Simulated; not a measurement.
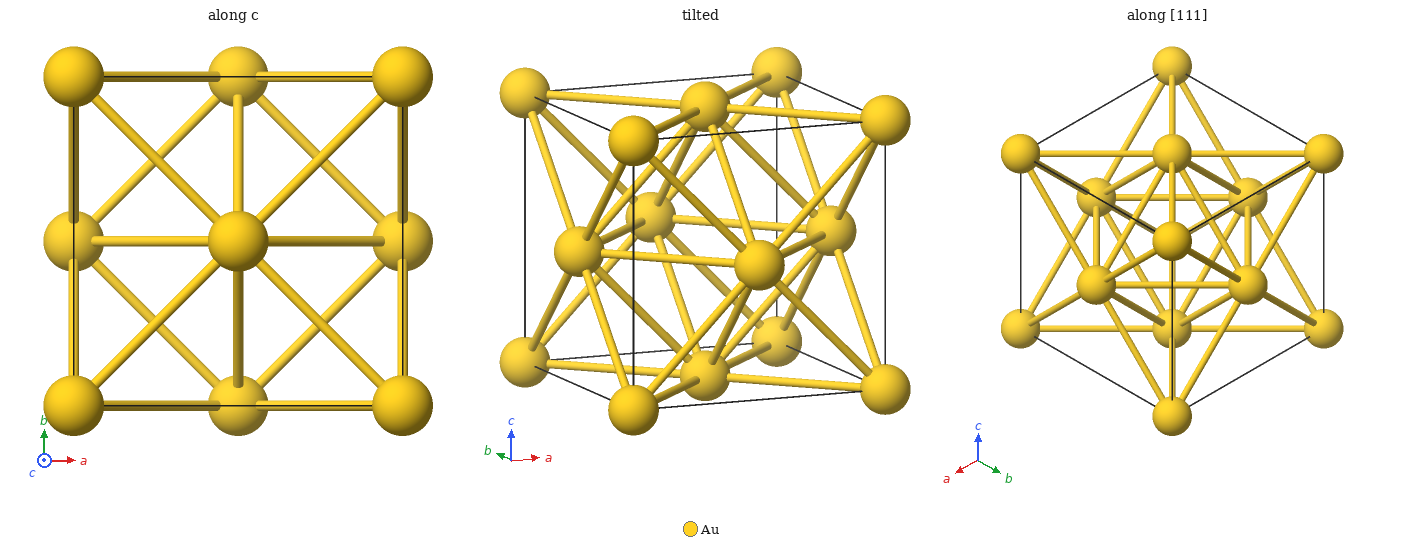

The image is a ball-and-stick drawing of a crystal, viewed along the c axis, slightly off an axis and along [111]. Atoms at the boundary of the conventional unit cell (the box) are drawn once for each face, edge or corner they touch.

Cell parameters: a = 4.088 Å, b = 4.088 Å, c = 4.088 Å, α = 90.00°, β = 90.00°, γ = 90.00°.

### How many atoms does the cell contain?

4 (gold), counting shared atoms by their share.

### State the lattice type.

Face-centred cubic.

### Space group?

Fm-3m (No. 225), with Au on 4a.

### Describe the connectivity.

The bonds build a three-dimensional framework.

Its origin is a structure listed in the Materials Project. The geometry comes from a coarse first relaxation with the program, DFT PBEsol, scalar-relativistic, plane waves, PAW.

Timing: the PBEsol cell relaxation behind this took 1.6 s of wall time on one thread (processor not recorded). The program was a development build.
